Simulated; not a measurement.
The coordinates of a crystal:

```xyz
4
Lattice="2.8847 0.0000 0.0000 -1.4424 2.4982 0.0000 0.0000 0.0000 4.6863" Properties=species:S:1:pos:R:3 pbc="T T T"
B     0.0000    1.6655    0.0000
B     1.4424    0.8327    2.3431
N     0.0000    1.6655    1.7574
N     1.4424    0.8327    4.1005
```

Work out the structure from the coordinates.

Answer. It has the composition BN. Space group P6_3mc (No. 186), lattice primitive hexagonal. In terms of structure types, this is wurtzite. It has 4 atoms to the cell (2 B, 2 N). Coordination numbers (contacts within bonding distance): B 4 and N 4.

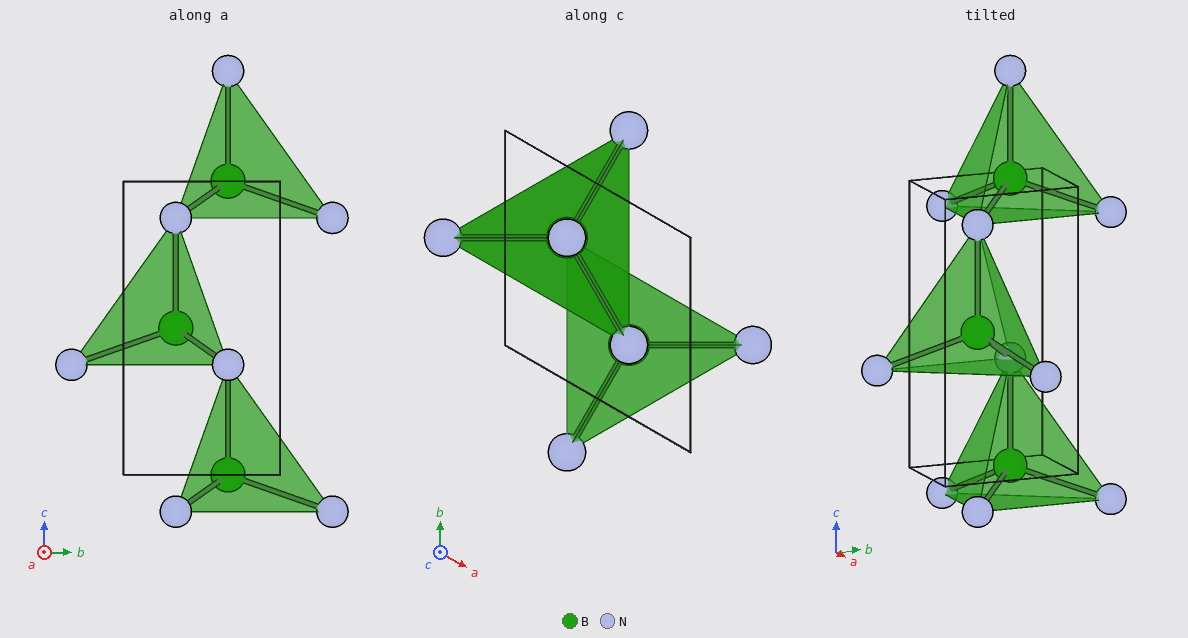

An orthographic polyhedral view of the structure, along the a axis, along the c axis and slightly off an axis. The conventional unit cell is drawn as a box. Some neighbours outside the box are added. Colours: boron green, nitrogen light blue.

Its origin is a structure as deposited in the Crystallography Open Database, with elements exchanged, so it need not be a known form of the compound. The cell was then strained or its atoms displaced on purpose. It went into a calculation with the program.

At this level of theory the cell isn't at rest (stretched, at -66 GPa), so its distances can differ from those at equilibrium, the more so the softer the solid.

Run time: the PBE single point behind this (4 atoms in its input) took 1.9 s of wall time on one thread (processor not recorded). The program was a development build.
